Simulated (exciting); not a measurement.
AlN

```
Al N
1.0
    -3.08863    3.56645    2.52186
     0.00000   -1.78322    2.52186
     3.08863    0.00000    0.00000
Al N
2 2
Direct
  0.98713 0.00000 0.98802
  0.48713 0.50000 0.98802
  0.75512 0.50190 0.76262
  0.25512 0.00190 0.76262
```

Space group P1; a cell that goes back to a database of computed crystals (as listed there, or changed since), not necessarily the ambient phase.

These are results of Kohn-Sham DFT of a periodic cell, APBE with D2, all-electron LAPW+lo, shipped species files (exciting sodium), not measurements.

### What can the converged electron density and electron localisation function tell about the bonding?

Al–N (1.85 Å): the density is about 0.74 e/Å³ at the midpoint; the ELF peaks at about 0.85 in the valence shell of N, 0.6 Å from its nucleus, and is about 0.45 at the midpoint.

### Does the calculation make it a metal, or give it a gap?

It is gapped, with a Kohn–Sham gap of 3.7 eV on the k-point mesh (the band edges may lie off the mesh, which would make the gap smaller).

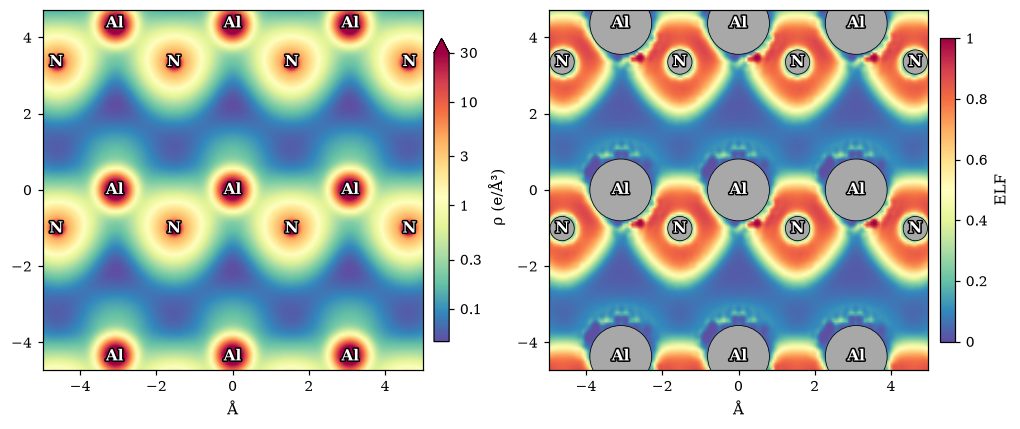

Computed electron density and electron localisation function on the (101̄) plane of the standardised cell, in this order. Grey discs cover the atomic cores in the ELF map. 

The calculation treats all electrons.

Run time: the exciting run behind this (2 atoms in its input) took 2.7 min of wall time on one thread of Arm Neoverse V2. The host was shared with other jobs.
